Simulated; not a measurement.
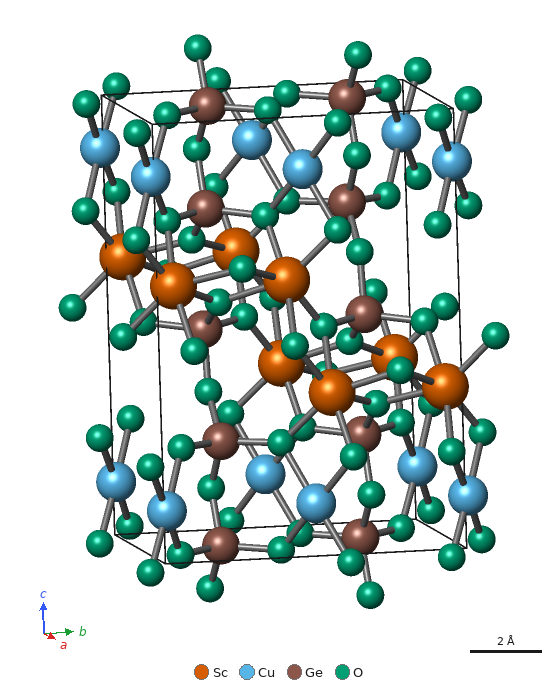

Crystal structure, ball-and-stick style, seen slightly off an axis. Lines trace the edges of the conventional unit cell. A few atoms beyond the faces are included.

The box has a = 4.98 Å, b = 8.87 Å, c = 12.44 Å, α = 90.00°, β = 96.06°, γ = 90.00°.

Connected in the drawing: Cu–O up to 2.56 Å, Ge–O up to 2.24 Å, O–Sc up to 2.69 Å (cut-off distances).

The composition is Sc2Cu2Ge4O13.

What are the neighbours of Ge?

Each Ge has four O in a distorted tetrahedral arrangement at about 1.7 to 1.8 Å.

What is Cu bonded to?

Each Cu has four O in a distorted square planar arrangement at about 1.9 to 2.0 Å.

How do the bonded atoms link up through the crystal?

The bonds build a three-dimensional framework.

It goes back to a structure listed in the Materials Project. The atoms were relaxed in a fixed cell with DFT, PBE, plane-wave PAW, scalar-relativistic.

Time and hardware: a run of the calculation behind this (42 atoms in its input) took 3.2 min of wall time on 4 threads of Intel Xeon Platinum 8488C (Sapphire Rapids), with a peak memory of 4.4 GiB. The host was shared, and the program was a development build.
